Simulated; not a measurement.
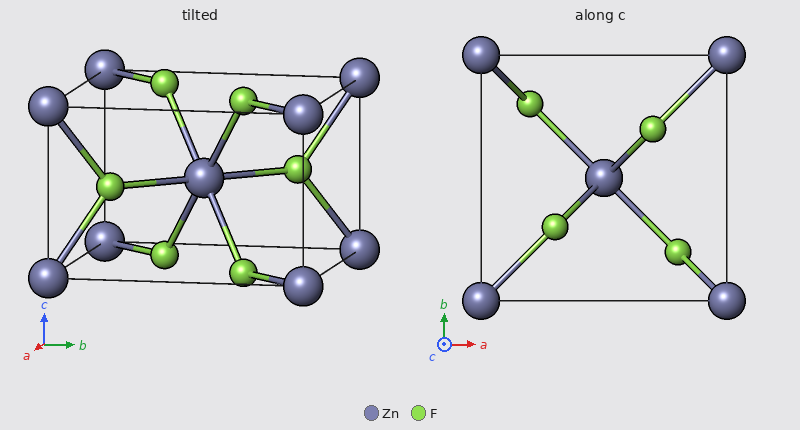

The image is a ball-and-stick drawing of a crystal, viewed slightly off an axis and along the c axis. The frame is the conventional unit cell; atoms at its boundary are shown with their periodic copies.

Q: Determine the stoichiometry.

A: ZnF2. The cell holds 2 Zn, 4 F, counting shared atoms by their share.

Q: What lattice type does the structure have?

A: Primitive tetragonal.

Q: What is the topology of the bonding, in broad terms?

A: The bonds build a three-dimensional framework.

Starting structure: a structure listed in the Materials Project. Later steps of the study changed the cell or its atoms. It was run through an electronic-structure code as a DFT input.

At this level of theory the cell isn't at rest (compressed, at 14 GPa), so its distances can differ from those at equilibrium, the more so the softer the solid.

The run behind this (6 atoms in its input, 2 SCF iterations) took 11 s of wall time on one thread of Intel Xeon 6975P-C (Granite Rapids), with a peak memory of 0.58 GiB. The host was shared, so the time is rough. The program was a development build.
